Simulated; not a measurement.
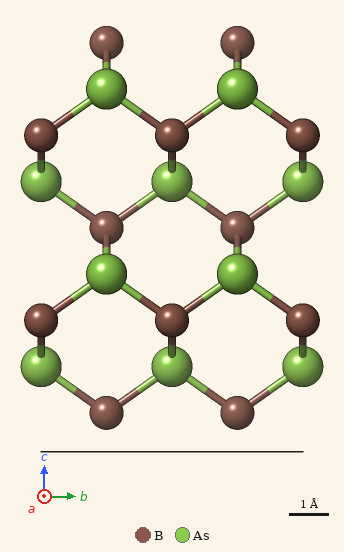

The starting point is a (1 0 0) slab of BAs as cut from the relaxed bulk. A ball-and-stick model of the 1 × 2 repeat of the cell, outlined in the plane, without the vacuum, seen along the a axis.

Computed with DFT PBEsol, scalar-relativistic, plane waves, PAW. Settings: plane-wave cutoff 420 eV; occupations gaussian; no spin polarisation. The k-mesh is chosen for each cell (10×10×10, 8×8×1). Smearing widths differ between the runs.

The variant: The atoms of the slab are relaxed at the bulk's in-plane cell.

> Predict the response.

The slab isn't stoichiometric; relaxing it gains 0.172 J/m². The top spacing, between the B and As planes, goes from 1.19 to 1.02 Å (−14.8 %), the bottom one (B to As) from 1.19 to 1.02 Å (−14.8 %). The lattice vectors keep their values. The largest moves relative to the structure's centre, 0.15 Å, are those of B atoms. Largest moves by element: B 0.15 Å, As 0.03 Å. Near-neighbour distances before and after: As–B 2.065 → 1.968 to 2.086 Å.

The changed structure in the same view:

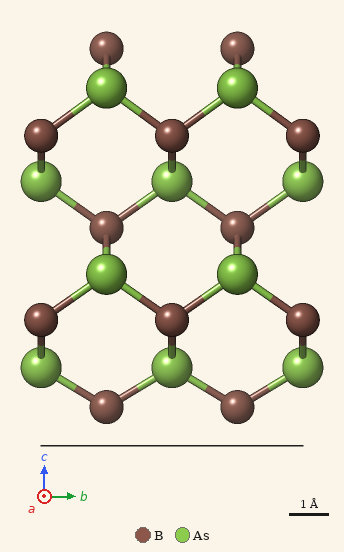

Wall time of the runs, where recorded: PBEsol single point (2 runs, 2 to 9 atoms), 5.4 to 93 s each; PBEsol relaxation (9 atoms), 5.8 min. They ran on one thread of AMD EPYC 7R43 (Zen 3) or Intel Xeon at 2.5 GHz (Skylake/Cascade Lake). The times give a sense of scale, and aren't a controlled comparison. The hosts were shared, and the program was a development build.
